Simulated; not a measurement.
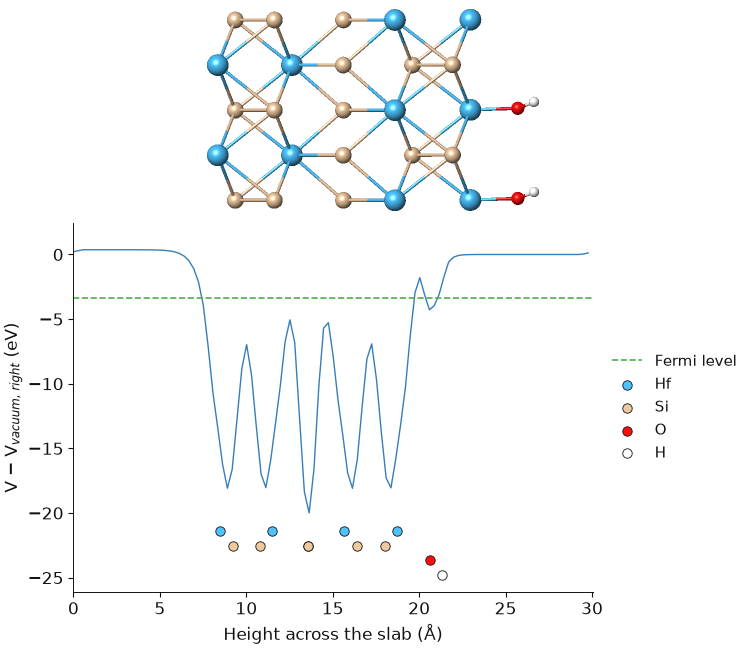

Plane-averaged electrostatic potential energy of an electron across the slab; circles at the bottom mark the heights of the atoms (positions after relaxation). The structure is drawn too.

System: a (010) slab cut from HfSi2 (Cmcm), of composition Hf4Si6HO (not the bulk's), ended by Hf planes, 12 atoms in the cell; a = 3.64 Å, b = 3.65 Å, c = 30.06 Å, α = 90.00°, β = 90.00°, γ = 90.00°.

DFT PBEsol, scalar-relativistic, plane waves, PAW, no spin polarisation, 8×8×1 k mesh, Gaussian smearing of 0.1 eV.

Read off the work function of each face.

The work function is 3.35 eV at the right face and 3.71 eV at the left.

Do the two faces differ, and what does that say about the slab's dipole?

The vacuum levels differ by 0.37 eV, so the slab carries a dipole along its normal.

The electron count is odd and the run has no spin polarisation, so a magnetic state may lie lower. Spin-orbit coupling is left out, which matters for Hf.

A run of the PBEsol relaxation behind this (12 atoms in its input) took 11 min on 4 threads of Arm Neoverse V1, with a peak memory of 1.6 GiB. The host was shared with other jobs. The program was a development build.
